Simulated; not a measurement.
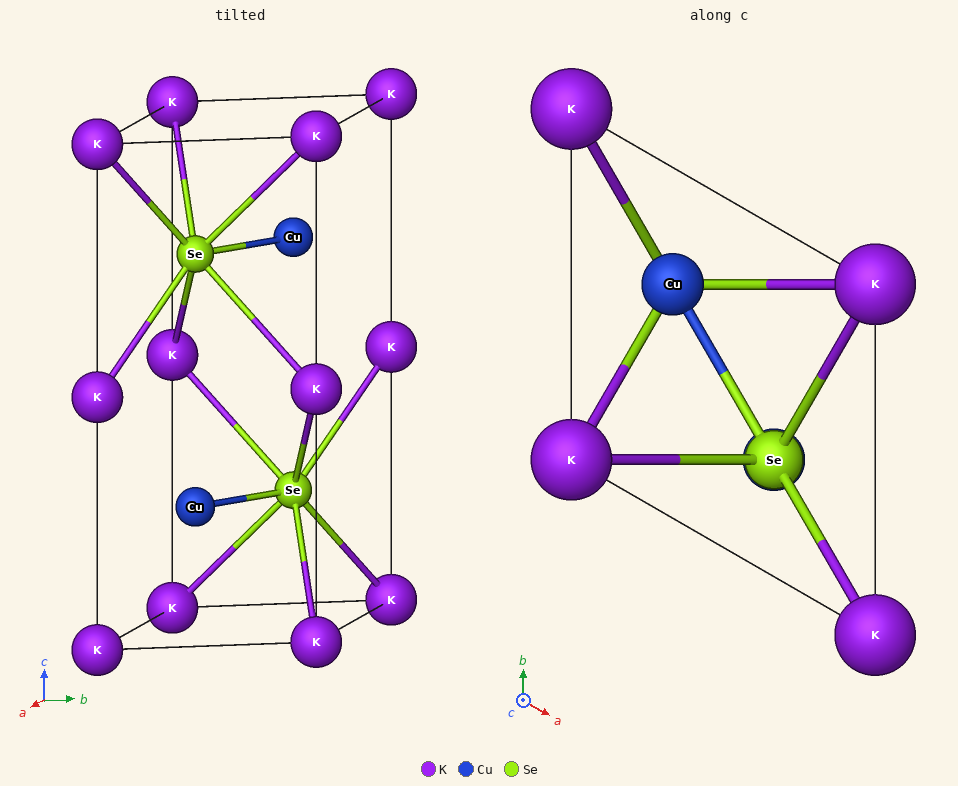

The image is a ball-and-stick drawing of a crystal, viewed slightly off an axis and along the c axis. The conventional unit cell is drawn as a box.

KCuSe, ZrBeSi type, space group P6_3/mmc (No. 194), a = 4.156 Å, b = 4.156 Å, c = 9.647 Å, α = 90.00°, β = 90.00°, γ = 120.00°. The model was built from a structure as deposited in the Crystallography Open Database. Earlier steps of the study may have refined or changed the cell and positions. A calculation with the program used it as input.

This one geometry was computed with an electronic-structure code (DFT, plane waves, PAW) at six levels of theory: LDA, HSE06, r2SCAN, PBE, PBE0 and PBE with spin-orbit coupling. It was relaxed beforehand with r2SCAN.

Which level gives the highest pressure at this volume, and what does that say about its equilibrium volume?

Answer. Highest: HSE06 (1.2 GPa), PBE (1.5 GPa), PBE0 (1.1 GPa) and PBE with spin-orbit coupling (1.5 GPa), which points to the largest equilibrium volume. Lowest, with the smallest volume: LDA (-3.2 GPa). Levels within 0.5 GPa of each other can't be told apart.

How does the band gap change with the level of theory?

Answer. LDA: a gap of 0.09 eV, direct; PBE with spin-orbit coupling: a gap of 0.22 eV, direct; PBE: a gap of 0.24 eV, direct; r2SCAN: a gap of 0.61 eV, direct; HSE06: a gap of 1.35 eV, direct; PBE0: a gap of 2.00 eV, direct.

Collect the results in a table.

Answer.
| level | cutoff (eV) | k-mesh of the run's cell | gap (eV) | pressure (GPa) |
| --- | --- | --- | --- | --- |
| LDA | 420 | 12×12×4 | 0.09 | -3.2 |
| HSE06 | 420 | 6×6×2 | 1.35 | 1.2 |
| r2SCAN | 500 | 12×12×4 | 0.61 | 0.0 |
| PBE | 420 | 12×12×4 | 0.24 | 1.5 |
| PBE0 | 420 | 6×6×2 | 2.00 | 1.1 |
| PBE with spin-orbit coupling | 420 | 12×12×4 | 0.22 | 1.5 |

Gaps are taken on the k-mesh or band path of each run.

Cost: 6 timed runs behind this (inputs of 6 atoms) took 12 s to 2.1 min of wall time each (median 40 s), on 2 threads of AMD EPYC 7R13 (Zen 3), plus one NVIDIA H100 GPU for 3 of the runs. Of these: LDA single point, 12 s on 2 threads; PBE band structure, 20 s on 2 threads; r2SCAN single point, 25 s on 2 threads; HSE06 single point, 74 s on one NVIDIA H100 GPU, with 2 threads; PBE0 single point, 2.1 min on one NVIDIA H100 GPU, with 2 threads. This isn't a like-for-like benchmark. The hosts were shared with other jobs. The program was a development build.
